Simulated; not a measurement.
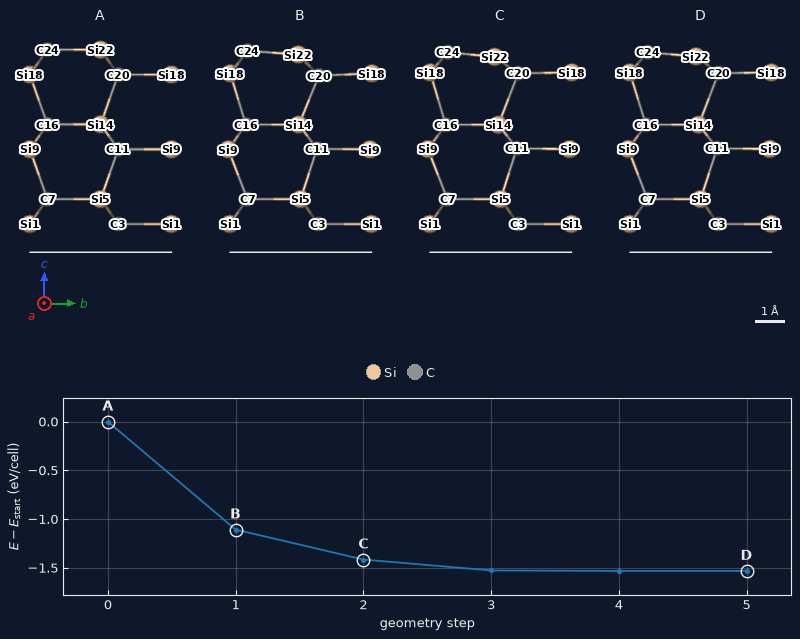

Frames of a constrained relaxation of a slab of composition SiC (cut from the P6_3mc phase), marked on the history of the run. The picture is a ball-and-stick view of the cell of the calculation, outlined in the plane, without the vacuum (origin shifted), seen along the a axis.

Case: lower part held, upper part relaxed from the bulk's places. The slab is the (1 0 0) face of SiC. 8 atoms are held fixed.

The calculation used an electronic-structure code, DFT r2SCAN, scalar-relativistic, plane waves, PAW. Settings: plane-wave cutoff 500 eV; k-point mesh 5 × 5 × 1; occupations gaussian; smearing width 0.05 eV; no spin polarisation; dipole correction; atoms relaxed in a fixed cell; force threshold 0.02 eV/Å; at most 90 steps.

Describe the path.

The energy falls by 1.531 eV per cell of the calculation in 5 geometry steps. Largest force component left free by the constraints: 2.7 eV/Å at the start, 0.007 eV/Å at the end. The largest moves, 0.29 Å, are those of Si atoms. Largest moves by element: Si 0.29 Å, C 0.09 Å. The cell stays as it was. Some distances before and after: C–Si 1.897 → 1.726 Å, C–Si 1.883 → 1.968 Å, C–Si 1.883 → 1.815 Å, C–Si 1.883 → 1.912 Å. Among the angles between lasting bonds that change: Si–C–Si 109.5° → 98.5°, C–Si–C 109.5° → 117.5°, C–Si–C 109.5° → 115.8°. The run took 7.3 min on 4 threads of AMD EPYC (Zen 3) (shared host), peak memory 2.6 GiB. From step 0 to 1: Si atoms move most (0.19 Å), energy −1.107 eV per cell of the calculation. From step 1 to 2: Si atoms move most (0.15 Å), energy −0.307 eV per cell of the calculation. From step 2 to 5: Si atoms move most (0.05 Å), energy −0.117 eV per cell of the calculation.

```tsv
step	E − E(0), meV/atom	largest force component, eV/Å
0	0.00	2.6650
1	-46.13	1.7308
2	-58.94	2.1146
3	-63.60	0.1864
4	-63.80	0.0311
5	-63.81	0.0070
```
